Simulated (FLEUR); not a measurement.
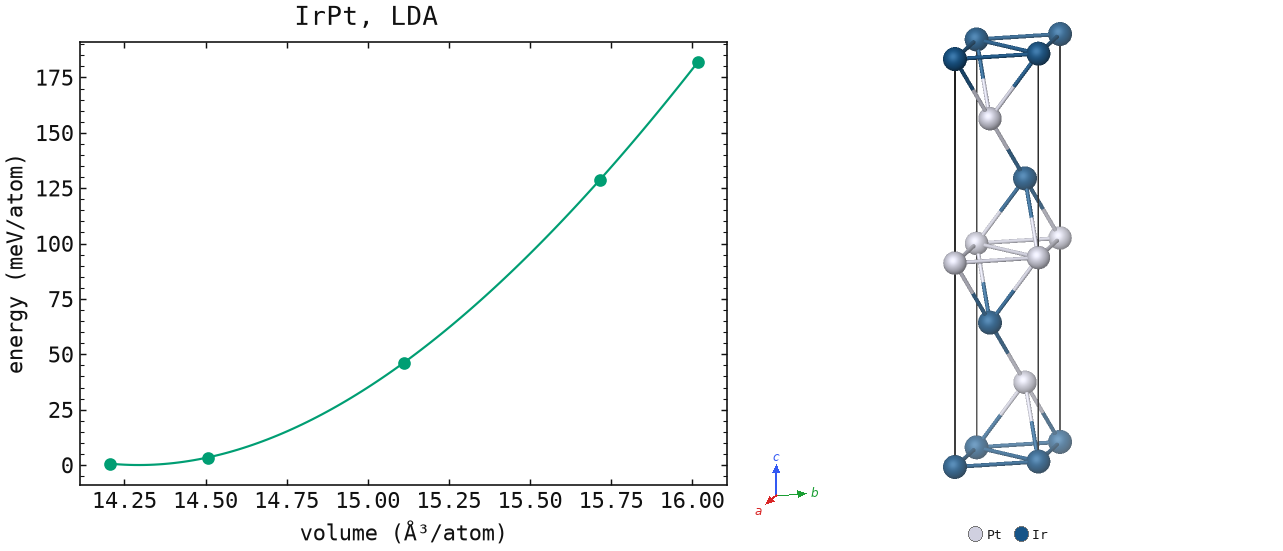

Plotted: energy against volume for IrPt, space group R-3m (No. 166). The conventional cell is drawn beside the plot.

Starting cell:
```
CELL_PARAMETERS angstrom
1.39242 0.80392 4.49970
-1.39242 0.80392 4.49970
0.00000 -1.60783 4.49970
ATOMIC_POSITIONS crystal
Pt 0.50000 0.50000 0.50000
Ir 0.00000 0.00000 0.00000
```

Computed with FLEUR MaX-R8.1 (later development tree): all-electron LAPW DFT, no spin polarisation; energies at scaled volumes of the given cell, shape and fractions fixed, counted from the fit's minimum, third-order Birch-Murnaghan fit. Level: LDA.

k mesh 11×11×11; occupations Fermi–Dirac; smearing width 0.05 eV; potentials all electron; program settings basis FLAPW, kmax 4.28 1/bohr.

This calculation gives: equilibrium volume 14.29 Å³/atom and bulk modulus 356 GPa.

Now Ir is replaced by Pd on all its sites, which gives PdPt in the same structure. How do these quantities change?

The equilibrium volume rises from 14.29 to 14.41 Å³/atom (+0.8 %) and the bulk modulus falls from 356 to 271 GPa (−24 %).

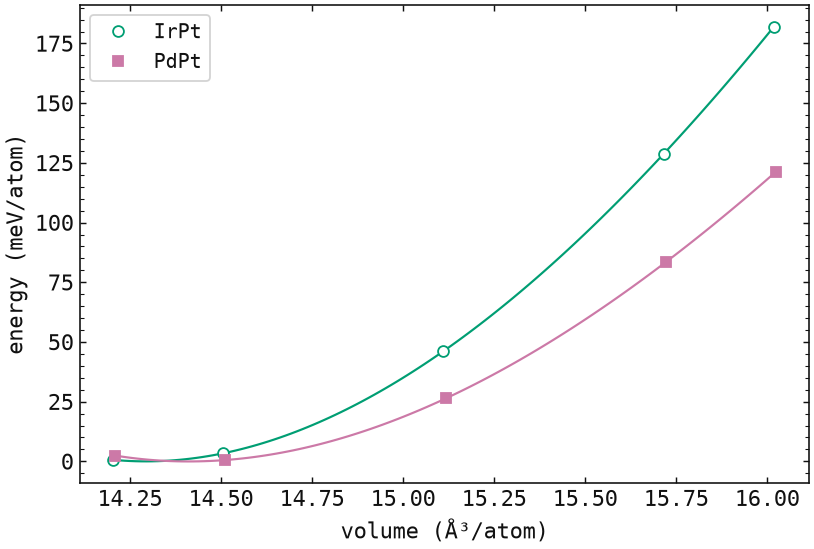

The two results together.

For both, limits of the calculation: spin-orbit coupling left out, heavy elements; the atomic fractions, and in a volume scan the shape, are frozen while scaling, which makes layered, chain and framework solids too stiff.

V0 and the bulk modulus come from third-order Birch–Murnaghan fits.
